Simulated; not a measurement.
## Sn: geometry relaxation (part 2 of 2)

Continued. System: Sn (slab, 8 atoms in the cell). Method: DFT PBE, scalar-relativistic, plane waves, PAW, no spin polarisation; cutoff 420 eV, 8×8×1 k-mesh, Gaussian smearing of 0.1 eV. The structure derives from an entry of the Crystallography Open Database. It belongs to a series of runs on one base structure; here: (1 0 0) slab, atoms relaxed.

Geometry of the input (Å; fractional positions):
```
4.7067  0.0000  0.0000
0.0000  4.7067  0.0000
0.0000  0.0000  26.6485
Sn 0.0000  0.5000  0.2814
Sn 0.0000  0.0000  0.3439
Sn 0.5000  0.0000  0.4063
Sn 0.5000  0.5000  0.4688
Sn 0.0000  0.5000  0.5312
Sn 0.0000  0.0000  0.5937
Sn 0.5000  0.0000  0.6561
Sn 0.5000  0.5000  0.7186
```

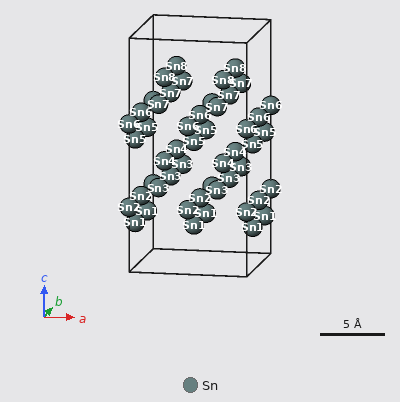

Figure 1. The geometry at step 3 of the log (spheres-only view of the 2 × 2 repeat of the cell, with the vacuum cut short, seen slightly off an axis; atoms are numbered from 1 in the order of the input).

```
WARN: The output density's exchange-correlation potential varies sharply where the density is thin. Do not read a vacuum level from v_tot or v_xc, or from such a field of the output density. On a cell that repeats whose density bears no net charge and no dipole along the vacuum's axis use v_es (v_loc + v_h of the components); under efield.dipole_correction with no amplitude use v_es + v_field, which holds any external_charges[].barrier, or the levels of the report's work_function block, which leave it out; under a non-zero efield.amplitude the vacuum is tilted and has no level; on a cell that repeats and bears such a dipole with no correction it is tilted too, and efield.dipole_correction with no amplitude gives each side of its ramp a level where efield: is served; in a cell that repeats whose density bears a net charge (total_charge, or a fill off its count) it is curved and has none; of a slab under crystal.periodic whose density bears no net charge use v_es, which has a level on each side, short of where the two are joined; of another it falls or rises all the way out and has none; of a slab beside external_charges read slab_vacuum_level instead, which it has where they leave it neutral. The grid or the basis barely resolves most such structure, and the values can differ between equally converged runs; as a rule a tighter scf.convergence.dr2_threshold does not remove it. Where the density itself ripples (under the LDA too) a higher basis.ecutwfc lessens it. The files hold the spikes' plane waves up to the density's cutoff. Files: v_tot_of_output_density and the like, and their columns of v_z.tsv (output.write_potential); v_xc_of_output_density and the like, and their columns of v_comp_z.tsv (output.write_potential_components). Measured: with its Gaussian average of σ = 0.25 Å subtracted twice, the exchange-correlation potential is over 0.1 eV at 56 of the grid points where the equally averaged density (valence and model cores) is under 1e-3 e/Å³, and 0.183 eV at the most among them, at an averaged density of 2.7e-8 e/Å³. The input density's (outcome.potential() and, of a run that writes arrays, v_tot and v_xc) is over 0.1 eV, so measured, at 36 points of its own thin density, 0.178 eV at the most. See output.write_potential in the manual, Limitations
SCF converged after 2 iterations
Free energy (F): -48191.284861 eV
Harris-Foulkes:  -48191.284861 eV  (|F-HF|=8.67e-9)
Internal energy: -48191.250413 eV  (E = F + TS)
E sigma→0 (E₀):  -48191.267637 eV
Entropy (-TS):   -0.034448 eV (-4.306 meV/atom)
Fermi energy:    1.066666 eV
Dipole field:    D = -0.000000 V/Å  (p = -0.000000 e·Å, saw-weighted, corrected)
Work function:   Φ+ = 4.5150 eV   Φ− = 4.5150 eV
Levels:          The Fermi level and band energies are counted from a zero that moves with the ramp; work functions are not
--- Per-component energies (eV) ---
  E_band       = -1697.215766
  E_kinetic    = 1487.025077
  E_local      = -66575.652040  (includes V_loc(G=0)·N_el)
  E_nonlocal   = -258.447819
  E_hartree    = 33627.362747
  E_xc         = -3053.114787
  E_vxc        = -758.412669  (∫ρ·V_xc dr)
  E_paw        = -33092.844406  (= ΣΔE_a)
  E_vpaw       = -2846.467213  (= ΣTr[D̂ρ^β])
  E_aug_tail   = -0.000003  (compensation charges beyond the density's cutoff)
  E_efield     = 0.000000  (sawtooth field / dipole correction)
  E_vefield    = 0.000000  (∫n·V_field dr)
  E_ewald      = 19674.420818
  E_smearing   = -0.034448  (= −TS)
  E_closure    = 0.000000  (closes the sum)
  Σ components = -48191.284861   (vs F -48191.284861, Δ=0.00e0)
--- Forces (eV/Å), atoms counted from 1 ---
  atom   1  Sn     0.00000000     0.00000000    -0.00382288
  atom   2  Sn     0.00000000     0.00000000     0.00963477
  atom   3  Sn     0.00000000     0.00000000    -0.00927285
  atom   4  Sn     0.00000000     0.00000000     0.01007978
  atom   5  Sn     0.00000000     0.00000000    -0.01007969
  atom   6  Sn     0.00000000     0.00000000     0.00927259
  atom   7  Sn     0.00000000     0.00000000    -0.00963503
  atom   8  Sn     0.00000000     0.00000000     0.00382333
  max |Σ_I F_I| component: 4.01e-8 eV/Å
--- Band table (eV; the first three rows and the last of 25) ---
  k-point 0: bands = ["-20.3267", "-20.3099", "-20.3065", "-20.2706", "-20.2536", "-20.2271", "-20.2208", "-20.2070", "-20.2054", "-20.1910", "-20.1857", "-20.1746", "-20.1502", "-20.1313", "-20.1255", "-20.1232", "-20.1230", "-20.1130", "-20.1129", "-20.0962", "-20.0940", "-20.0670", "-20.0338", "-20.0232", "-20.0016", "-20.0013", "-19.9908", "-19.9774", "-19.9510", "-19.9465", "-19.8268", "-19.8265", "-19.7942", "-19.7930", "-19.7829", "-19.7827", "-19.7743", "-19.7740", "-19.7321", "-19.7320", "-8.6202", "-8.0747", "-7.3286", "-6.3583", "-5.1341", "-3.7171", "-2.2133", "-0.7476", "-0.7164", "-0.6949", "-0.1704", "-0.1052", "0.5085", "0.6763", "1.1339", "1.5489", "2.2017", "2.2604", "2.3568", "2.4751", "2.7377", "2.8616", "2.8768", "2.9937", "3.2258", "3.9697", "4.7801", "5.1051"]
  k-point 1: bands = ["-20.3323", "-20.3109", "-20.3076", "-20.2678", "-20.2469", "-20.2313", "-20.2289", "-20.2022", "-20.1918", "-20.1918", "-20.1862", "-20.1740", "-20.1477", "-20.1310", "-20.1252", "-20.1229", "-20.1207", "-20.1134", "-20.1133", "-20.0995", "-20.0934", "-20.0699", "-20.0284", "-20.0204", "-20.0087", "-20.0063", "-19.9964", "-19.9749", "-19.9479", "-19.9397", "-19.8274", "-19.8273", "-19.7936", "-19.7925", "-19.7842", "-19.7839", "-19.7831", "-19.7829", "-19.7255", "-19.7254", "-8.5290", "-7.9899", "-7.2565", "-6.2578", "-5.2144", "-3.8614", "-2.5058", "-1.3044", "-1.0492", "-0.6164", "-0.4490", "-0.0439", "0.2624", "0.6957", "1.0477", "1.3012", "2.3876", "2.4446", "2.5378", "2.6755", "2.8504", "3.1777", "3.3062", "3.3167", "3.7599", "4.1194", "4.7071", "4.7917"]
  k-point 2: bands = ["-20.3376", "-20.3134", "-20.3041", "-20.2722", "-20.2428", "-20.2377", "-20.2329", "-20.1983", "-20.1956", "-20.1853", "-20.1720", "-20.1627", "-20.1420", "-20.1301", "-20.1278", "-20.1245", "-20.1145", "-20.1137", "-20.1136", "-20.1071", "-20.0826", "-20.0779", "-20.0232", "-20.0171", "-20.0164", "-20.0145", "-20.0006", "-19.9771", "-19.9418", "-19.9318", "-19.8338", "-19.8333", "-19.7919", "-19.7918", "-19.7915", "-19.7909", "-19.7839", "-19.7836", "-19.7200", "-19.7198", "-8.2626", "-7.7515", "-7.0851", "-5.9732", "-5.4457", "-4.2778", "-3.2463", "-2.3689", "-1.4386", "-0.7208", "-0.3922", "0.1186", "0.2021", "0.5499", "0.7079", "1.0406", "1.9947", "2.5402", "2.5857", "2.6855", "2.7963", "3.8984", "4.1128", "4.2883", "4.5481", "4.9025", "4.9126", "5.1789"]
  k-point 24: bands = ["-20.3335", "-20.3335", "-20.3026", "-20.3026", "-20.2231", "-20.2231", "-20.2032", "-20.2032", "-20.1882", "-20.1882", "-20.1468", "-20.1468", "-20.1210", "-20.1210", "-20.1203", "-20.1203", "-20.1083", "-20.1083", "-20.1040", "-20.1040", "-20.0732", "-20.0732", "-20.0599", "-20.0599", "-20.0221", "-20.0221", "-20.0101", "-20.0101", "-19.9239", "-19.9239", "-19.8509", "-19.8509", "-19.8002", "-19.8002", "-19.7909", "-19.7909", "-19.7726", "-19.7726", "-19.7089", "-19.7089", "-5.9598", "-5.9598", "-5.9256", "-5.9256", "-5.7321", "-5.7321", "-5.3196", "-5.3196", "-1.2216", "-1.2216", "-1.2095", "-1.2095", "-0.9080", "-0.9080", "0.4016", "0.4016", "0.8807", "0.8807", "2.7155", "2.7155", "3.1843", "3.1843", "3.8466", "3.8466", "5.1102", "5.1102", "5.7428", "5.7428"]
--- Relaxed structure (4 steps of the walk, 4 accepted, 0 SCFs on fresh bases) ---
  F+E_penalty+E_count = -48191.28486117 eV   max|allowed force component| = 1.008e-2 eV/Å
  atoms:
    - { symbol: Sn, position: [0.0, 0.5, 0.28014114790837974] }
    - { symbol: Sn, position: [0.0, 0.0, 0.34344745518881864] }
    - { symbol: Sn, position: [0.5, 0.0, 0.4062967482331315] }
    - { symbol: Sn, position: [0.5, 0.5, 0.4687485142833541] }
    - { symbol: Sn, position: [0.0, 0.5, 0.531251486721578] }
    - { symbol: Sn, position: [0.0, 0.0, 0.5937032537165349] }
    - { symbol: Sn, position: [0.5, 0.0, 0.6565525456750972] }
    - { symbol: Sn, position: [0.5, 0.5, 0.7198588482731055] }
```

Trajectory as extended XYZ (Å, eV, eV/Å), 4 frames, from step=1 to step=4
```
8
Lattice="4.7067 0.0000 0.0000 0.0000 4.7067 0.0000 0.0000 0.0000 26.6485" Properties=species:S:1:pos:R:3:forces:R:3 step=1 energy=-48191.28233
Sn    0.0000    2.3534    7.5000    0.0000   0.0000  -0.0882
Sn    0.0000    0.0000    9.1641    0.0000   0.0000   0.0417
Sn    2.3534    0.0000   10.8281    0.0000   0.0000   0.0455
Sn    2.3534    2.3534   12.4922    0.0000   0.0000  -0.0010
Sn    0.0000    2.3534   14.1563    0.0000   0.0000   0.0010
Sn    0.0000    0.0000   15.8204    0.0000   0.0000  -0.0455
Sn    2.3534    0.0000   17.4844    0.0000   0.0000  -0.0417
Sn    2.3534    2.3534   19.1485    0.0000   0.0000   0.0882
8
Lattice="4.7067 0.0000 0.0000 0.0000 4.7067 0.0000 0.0000 0.0000 26.6485" Properties=species:S:1:pos:R:3:forces:R:3 step=2 energy=-48191.28345
Sn    0.0000    2.3534    7.4493    0.0000   0.0000   0.0265
Sn    0.0000    0.0000    9.1426    0.0000   0.0000   0.0406
Sn    2.3534    0.0000   10.8335    0.0000   0.0000  -0.0806
Sn    2.3534    2.3534   12.4938    0.0000   0.0000  -0.0032
Sn    0.0000    2.3534   14.1548    0.0000   0.0000   0.0032
Sn    0.0000    0.0000   15.8150    0.0000   0.0000   0.0806
Sn    2.3534    0.0000   17.5059    0.0000   0.0000  -0.0406
Sn    2.3534    2.3534   19.1992    0.0000   0.0000  -0.0265
8
Lattice="4.7067 0.0000 0.0000 0.0000 4.7067 0.0000 0.0000 0.0000 26.6485" Properties=species:S:1:pos:R:3:forces:R:3 step=3 energy=-48191.28486
Sn    0.0000    2.3534    7.4653    0.0000   0.0000  -0.0038
Sn    0.0000    0.0000    9.1524    0.0000   0.0000   0.0096
Sn    2.3534    0.0000   10.8272    0.0000   0.0000  -0.0093
Sn    2.3534    2.3534   12.4915    0.0000   0.0000   0.0101
Sn    0.0000    2.3534   14.1571    0.0000   0.0000  -0.0101
Sn    0.0000    0.0000   15.8213    0.0000   0.0000   0.0093
Sn    2.3534    0.0000   17.4962    0.0000   0.0000  -0.0096
Sn    2.3534    2.3534   19.1832    0.0000   0.0000   0.0038
8
Lattice="4.7067 0.0000 0.0000 0.0000 4.7067 0.0000 0.0000 0.0000 26.6485" Properties=species:S:1:pos:R:3:forces:R:3 step=4 energy=-48191.28486
Sn    0.0000    2.3534    7.4653    0.0000   0.0000  -0.0038
Sn    0.0000    0.0000    9.1524    0.0000   0.0000   0.0096
Sn    2.3534    0.0000   10.8272    0.0000   0.0000  -0.0093
Sn    2.3534    2.3534   12.4915    0.0000   0.0000   0.0101
Sn    0.0000    2.3534   14.1571    0.0000   0.0000  -0.0101
Sn    0.0000    0.0000   15.8213    0.0000   0.0000   0.0093
Sn    2.3534    0.0000   17.4962    0.0000   0.0000  -0.0096
Sn    2.3534    2.3534   19.1832    0.0000   0.0000   0.0038
```

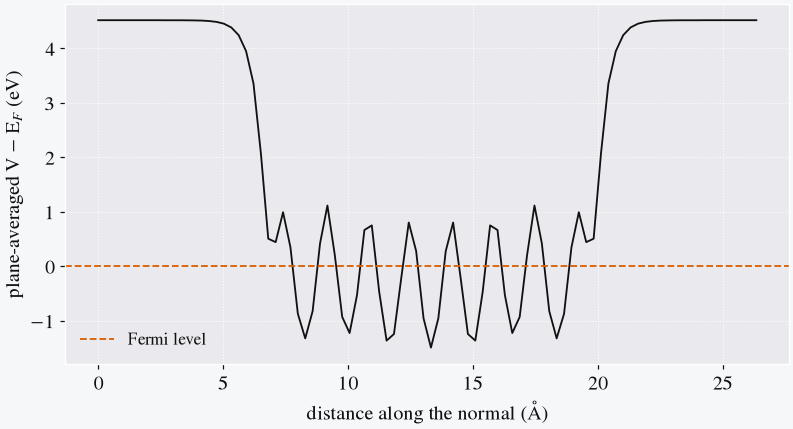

Figure 2. Plane average of the electrostatic potential energy of an electron across the cell, from the Fermi level. The vacuum level lies 4.52 eV above the Fermi level.

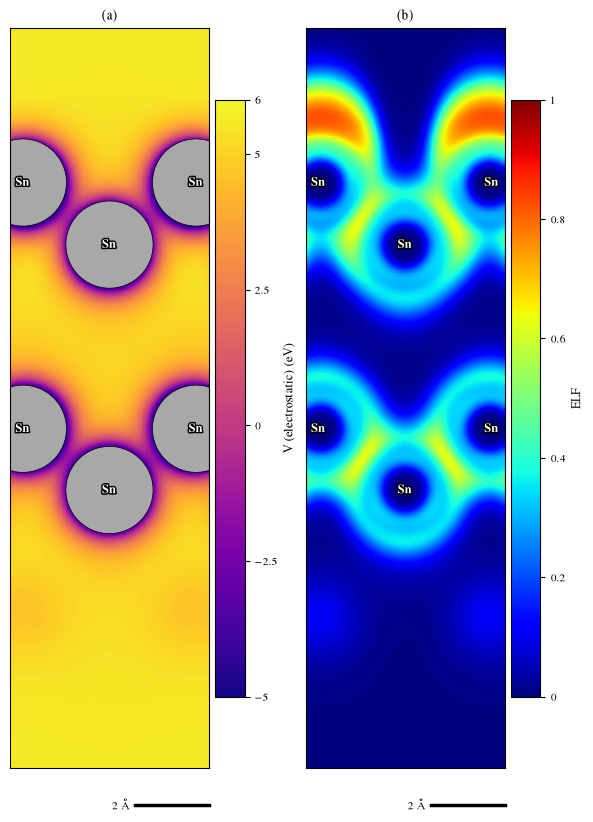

Figure 3. (a) electrostatic potential (local pseudopotential plus Hartree) felt by an electron; (b) electron localisation function on the (100) plane of the calculation cell, a cut from vacuum to vacuum. Grey discs, where drawn, cover atomic cores. The section cuts through Sn sites. Sn–Sn (2.88 Å): the ELF peaks at about 0.65 between the atoms. Core electrons are frozen (PAW), so the fields are smoothed inside the atomic spheres.

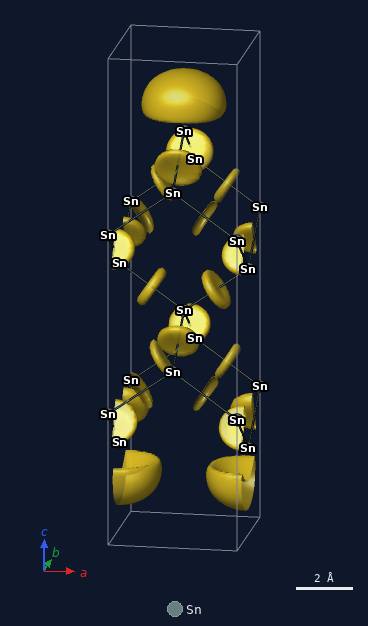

Figure 4. Isosurface of the electron localisation function at 0.55 (yellow), seen slightly off an axis. Only the valence region is drawn (cores and ρ < 0.01 e/Å³ removed). Sticks mark near contacts. Along the contacts the grid gives the following. Sn–Sn (2.88 Å): the ELF peaks at about 0.65 between the atoms.

The PBE relaxation behind this (8 atoms in its input) took 6.3 min of wall time on one thread of Intel Xeon Platinum 8259CL (Skylake/Cascade Lake), with a peak memory of 1.1 GiB. Launch command: `dft run input.yaml --threads 1 --pin off --max-ram 2560MiB --backend cpu --events-out ev --progress --plain --runs-dir out`. The host was shared with other jobs. The program was a development build.
